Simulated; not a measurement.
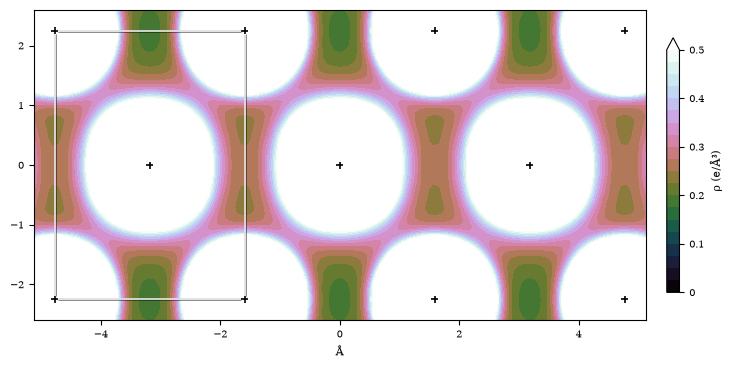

The valence charge density (pseudo) on a plane through atoms (crosses mark nuclei in the plane).

Level of theory: DFT, LDA, PAW with the program's default frozen-core files, scalar-relativistic; relaxation of cell and atoms.

Candidates:
A. AgI, a = 4.28 Å, b = 4.28 Å, c = 6.23 Å, α = 90.00°, β = 90.00°, γ = 90.00°. Space group P4/nmm; changed on purpose from its base cell (in-plane strain +0.01, out-of-plane length and atoms relaxed by PAW).
B. HfRu, a = 3.18 Å, b = 3.18 Å, c = 3.18 Å, α = 90.00°, β = 90.00°, γ = 90.00°. Space group Pm-3m; computed without spin polarisation.

### Which candidate gave the map?

Candidate B: HfRu on the (110) plane of the conventional cell, which holds Hf and Ru. Hf–Ru (2.76 Å): ρ at the midpoint is about 0.34 e/Å³.

Of two timed runs behind this (LDA relaxation), the shorter took 17 s of wall time and the longer 38 s, on one thread of Arm Neoverse V2 or Intel Xeon Platinum 8488C (Sapphire Rapids). Shared hosts; development build.
